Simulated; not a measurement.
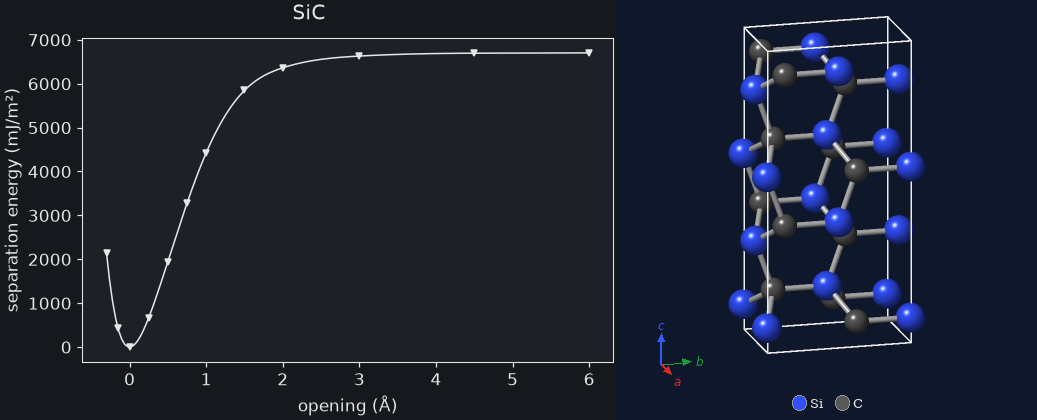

The picture above shows the separation energy against opening for SiC, space group P6_3mc (No. 186). The cell is drawn beside the plot.

Structure:
```
CELL_PARAMETERS angstrom
1.53760 -2.66320 0.00000
0.00000 0.00000 -5.04817
9.22559 5.32639 0.00000
ATOMIC_POSITIONS crystal
Si 0.50000 0.99540 0.83333
Si 0.00000 0.99540 0.08333
Si 0.50000 0.99540 0.33333
Si 0.00000 0.99540 0.58333
Si 0.00000 0.49540 0.91667
Si 0.50000 0.49540 0.16667
Si 0.00000 0.49540 0.41667
Si 0.50000 0.49540 0.66667
C 0.50000 0.61960 0.83333
C 0.00000 0.61960 0.08333
C 0.50000 0.61960 0.33333
C 0.00000 0.61960 0.58333
C 0.00000 0.11960 0.91667
C 0.50000 0.11960 0.16667
C 0.00000 0.11960 0.41667
C 0.50000 0.11960 0.66667
```

Method: rigid opening of a crystal across a plane by lengthening cell vector c along the normal, one cut a cell, unrelaxed, by plane-wave density functional theory with PAW datasets, free energies less that of the undisturbed cell; scalar-relativistic. Level: r2SCAN, no spin polarisation.

wave cutoff 500 eV; k mesh 7×5×2; occupations Gaussian; smearing width 0.05 eV; k shift (0, 0, 0) (mesh steps); start relaxed; height of the cut 0 (fraction of cell vector c).

What work of separation does the curve reach?

The energy levels off at about 6700 mJ/m², the work of separating the two rigid halves, or 3350 mJ/m² for each new face on average.

Is the given structure stable along this path?

Yes: the energy rises on both sides of the starting structure, which is therefore a minimum along this path.

What does the calculation give for the greatest sampled traction?

54.4 GPa.

What does the calculation give for the opening at greatest traction?

0.5 Å.

What does the calculation give for the spacing at cut?

1.77 Å.

Keep in mind: odd k mesh can miss points on the zone edge.

Time and hardware: 12 of the runs behind this (r2SCAN single point; inputs of 16 atoms) took 17 to 34 s of wall time each (median 25 s), on 2 threads of Arm Neoverse V2. Launch command: `dft run input.yaml --threads 2 --pin off --max-ram 5120MiB --backend cpu --events-out ev --progress --plain --runs-dir out`. The hosts were shared, so the times are rough. The program was a development build.
